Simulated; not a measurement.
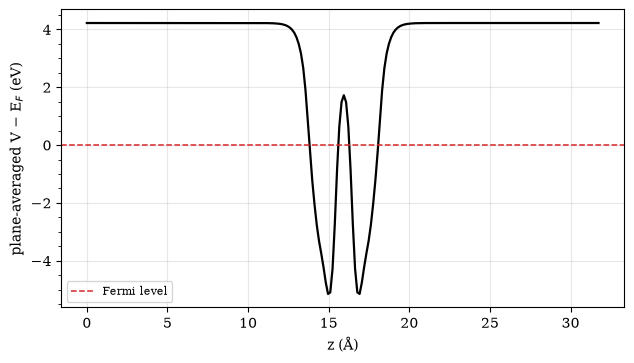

Figure 1: SnS (slab). Plane average of the electrostatic potential energy of an electron across the slab.

Changed on purpose from its base cell (biaxial strain +0.070, atoms relaxed).

Computed with DFT PBE+D3(BJ), scalar-relativistic, plane waves, PAW.

Core electrons are frozen (PAW), and the valence fields are smoothed inside the atomic spheres.

Q: How far above the Fermi level of the calculation is the vacuum level?

A: 4.2 eV. The slab has a gap, so the Fermi level lies inside it and this isn't a work function in the metallic sense.

Q: What are the slab's thickness and the vacuum gap?

A: The outermost nuclei are 2.7 Å apart, in 2 atomic planes; the empty part of the cell is 29.1 Å wide.

Time and hardware: the PBE+D3(BJ) relaxation behind this (4 atoms in its input) took 1.7 min on 2 threads of Arm Neoverse V1, with a peak memory of 0.87 GiB. The host was shared with other jobs. The program was a development build.
